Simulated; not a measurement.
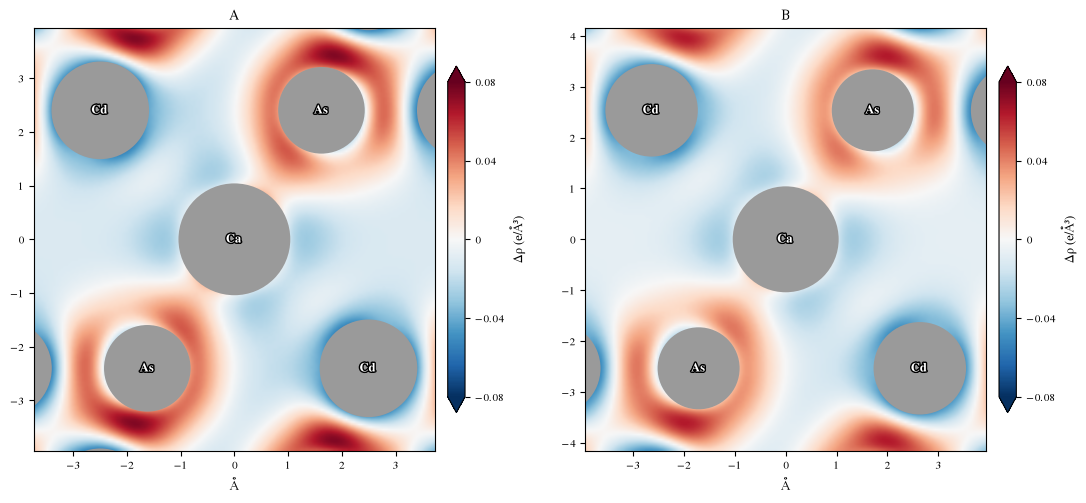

CaCd2As2: deformation density on the (110) plane of the conventional cell at two volumes, with the same fractional coordinates and one colour scale. Grey discs cover the cores.

Space group P-3m1.

Theory: DFT PBE, scalar-relativistic, plane waves, PAW.

How do the two volumes compare, and how does the bonding charge respond?

B is the larger cell: A has 85 % of the volume of B.
- From B to A, As–Cd goes from 2.70 to 2.56 Å, and Δρ at its midpoint from +0.05 to +0.06 e/Å³.
- From B to A, As–Ca goes from 3.06 to 2.90 Å, and Δρ at its midpoint from +0.02 to +0.03 e/Å³.
- The pressure is 2 GPa in B and 16 GPa in A.
- Bader charges in B: Ca +1.40, Cd +0.41 and As −1.11 e; in A: Ca +1.33, Cd +0.38 and As −1.04 e.
- The rearranged charge is 0.21 e an atom in B and 0.21 e in A.
- The scaled cell isn't relaxed: forces reach 1.0 eV/Å.

Run times: 46 s (base cell) and 48 s (scaled cell), on 2 threads of Arm Neoverse N1, on a shared host.
